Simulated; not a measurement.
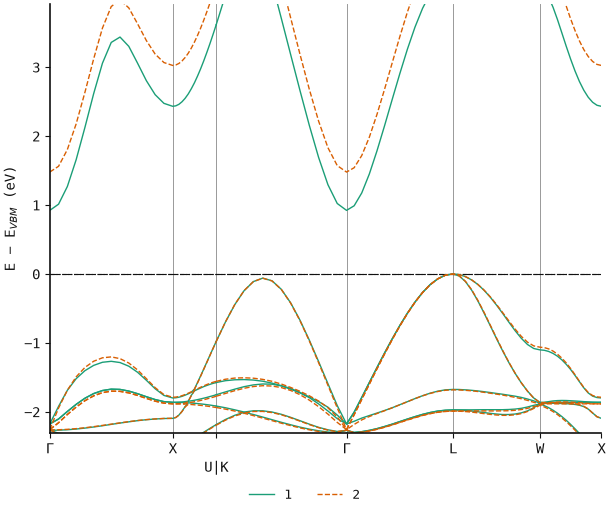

Band structures of AgCl, space group Fm-3m (No. 225), 2 atoms in the cell, by two methods on the same cell. Each is counted from its own valence-band top.

Which curve is which? The methods: PBE, r2SCAN.

Answer. 1 is PBE; 2 is r2SCAN. PBE gives a gap of 0.92 eV along the path and r2SCAN gives a gap of 1.48 eV along the path.

Settings. PBE: DFT PBE, scalar-relativistic, plane waves, PAW, no spin polarisation, 8×8×8 k mesh, 420 eV cutoff. r2SCAN: DFT r2SCAN, scalar-relativistic, plane waves, PAW, no spin polarisation, 8×8×8 k mesh, 500 eV cutoff, Gaussian smearing of 0.02 eV.

Of two timed runs behind this (inputs of 2 atoms), the shorter took 11 s of wall time and the longer 17 s, on one thread of Arm Neoverse V1. The hosts were shared, so the times are rough. The program was a development build.
